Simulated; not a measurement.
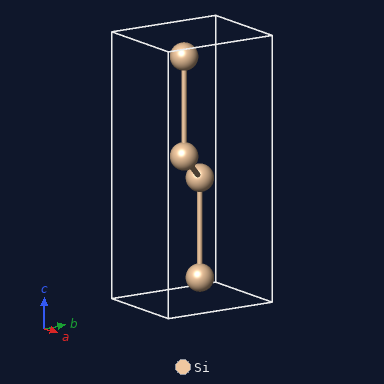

System: interstitial (added C) in Si. The picture shows the cell.

Structure:
```
CELL_PARAMETERS angstrom
3.85130 0.00000 0.00000
-1.92560 3.33530 0.00000
0.00000 0.00000 6.36500
ATOMIC_POSITIONS crystal
Si 0.33333 0.66667 0.06290
Si 0.66667 0.33333 0.56290
Si 0.33333 0.66667 0.43710
Si 0.66667 0.33333 0.93710
```

Calculation: charge states of a point defect in a periodic supercell, each relaxed, energies over the elements' standard states with the Fermi level at the host's valence band top, point-charge and potential alignment terms added, no band filling term, levels over that top; plane waves with PAW datasets; energies extrapolated to zero smearing. Level: PBE, allowed.

host atoms in supercell 36; wave cutoff 420 eV; k mesh 2×2×2; occupations Gaussian; smearing width 0.02 eV; k shift (0.5, 0.5, 0.5) (mesh steps); start displacement 0.06 Å; defect kind interstitial; added element C; defect place (0, 0, 0) (fraction of the host cell vector); host gap 0.451 eV; static dielectric xx yy zz (12.62, 12.62, 13.71).

Predict the formation energy of each charge state against the Fermi level.

The stable charge changes at 0.40 eV (0/−1) above the valence band top. Of the charges run, the lowest is 0 at the valence band top, 0 at mid-gap and −1 at the conduction band bottom, 0.45 eV higher. With the Fermi level at mid-gap the formation energy is 3.6 eV against the elements' standard states.

| charge | formation energy with the Fermi level at the valence band top (eV) |
| --- | --- |
| +1 | 3.83 |
| 0 | 3.64 |
| −1 | 4.04 |

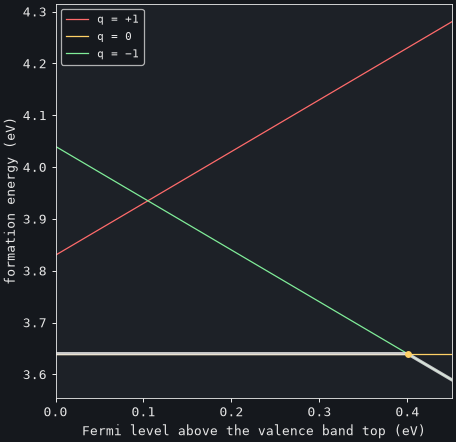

The thick line follows the lowest charge state; the axis spans the host's computed gap.

Keep in mind: a crossing between the sampled k points may be missed; charged cell in a neutralising background; coarse k mesh; fractional moment from partly filled bands; random start near the defect, other minima possible; small supercell.

Wall time of the runs: PBE single point (36 atoms), 6.1 s on 4 threads of AMD EPYC 7R43 (Zen 3); PBE relaxation (3 runs, 37 atoms), 68 s to 4.2 min each on 4 threads of Intel Xeon 6975P-C (Granite Rapids). Launch command: `dft run input.yaml --threads 4 --pin off --max-ram 10240MiB --backend cpu --events-out ev --progress --plain --runs-dir out`. The times give a sense of scale, and aren't a controlled comparison. The machines were shared, so the times are rough. The program was a development build.
